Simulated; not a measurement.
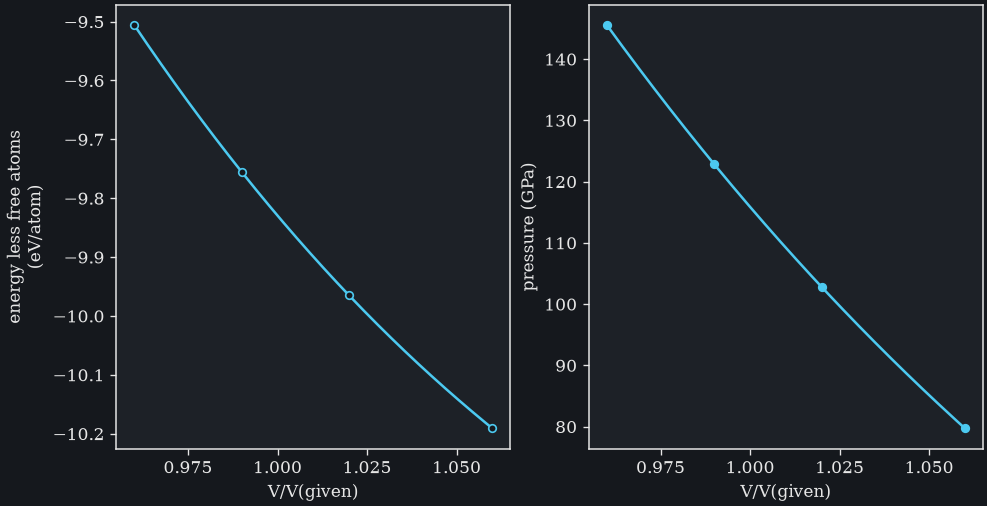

Plotted: energy less free atoms and pressure against V/V(given) for TaN, space group P6_3mc (No. 186).

Cell as given: a = 3.050 Å, b = 3.050 Å, c = 4.940 Å, α = 90.00°, β = 90.00°, γ = 120.00°; 4 atoms.

Calculation: periodic Kohn-Sham DFT of a crystal at fixed atoms, scaled to the stated factor times the given cell; pressure positive in compression, energy less spherical unpolarised free atoms. Level: LDA.

| setting | value |
| --- | --- |
| method | all-electron LAPW |
| relativity | scalar |
| k mesh | 9×9×5 |
| occupations | Fermi–Dirac |
| smearing width | 0.03 eV |
| basis error target | 1 (meV/atom) |
| nucleus | Gaussian |

V(given) is 9.95 Å³/atom.

**Read off the course of the energy less free atoms.**

It falls from −9.5059 eV/atom at V/V(given) 0.96 to −10.1910 eV/atom at 1.06.

**What does the pressure do across the range?**

It falls from 145.5 GPa at V/V(given) 0.96 to 79.7 GPa at 1.06.

Note: cell far from its zero-pressure volume; no spin-orbit coupling on heavy atoms; the volumes run don't bracket the minimum of the energy, so any equilibrium value is extrapolated; the atomic fractions, and in a volume scan the shape, are frozen while scaling, which makes layered, chain and framework solids too stiff.

Cost: 4 timed runs behind this (inputs of 4 atoms) took 2 to 2.3 min of wall time each, on one thread of Arm Neoverse V2. Launch command: `dft run input.yaml --threads 1 --pin off --max-ram 4096MiB --backend cpu --events-out ev --progress --plain --runs-dir out`. The hosts were shared, and the program was a development build.
